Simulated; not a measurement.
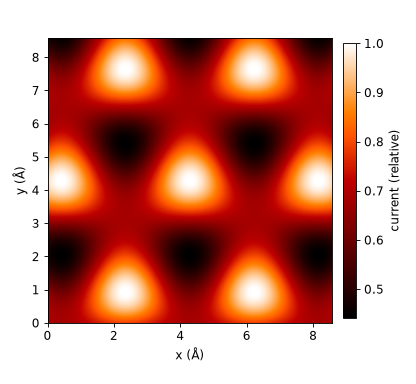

Simulated STM image (constant-height image 4.5 Å above the topmost atom, sample bias +0.50 V).

Images follow the Tersoff–Hamann model: the current is the local density of the sample's states between the Fermi level and the bias, at the tip's centre. Bias windows are sharp sums over the levels of the k mesh.

Question: Read the surface lattice from the image: type, spacings and angle.

Answer: The pattern repeats on a hexagonal lattice with shortest vectors of 3.9 Å at 60° (or 120°), a cell of 13.1 Å², with 1 maximum above 60 % of the range in each cell.

The surface:

Monolayer HfTe2. The brightest spots lie over the top Te atoms; the darkest points are over the sites above the Hf atoms 1.8 Å below the top plane.

Theory: DFT PBE+D3(BJ), scalar-relativistic, plane waves, PAW. Cutoff 420 eV, 24 × 24 k-points, Gaussian smearing 0.05 eV, dipole correction. No spin polarisation. Spin–orbit coupling is left out; with Te and Hf it can shift levels and gaps. The run warns that the functional's potential is rough in the thin density of the vacuum, where the tip is; weak contrasts and barriers may feel it.

Run times: 3 timed runs behind this (inputs of 3 atoms) took 9.5 to 29 s of wall time each, on one thread of AMD EPYC 9R45 (Zen 5). Among them: PBE+D3(BJ) relaxation, 9.5 s. Launch command: `dft run input.yaml --threads 1 --pin off --max-ram 2211MiB --backend cpu --events-out ev --progress --plain --runs-dir out`. The hosts were shared, and the program was a development build.
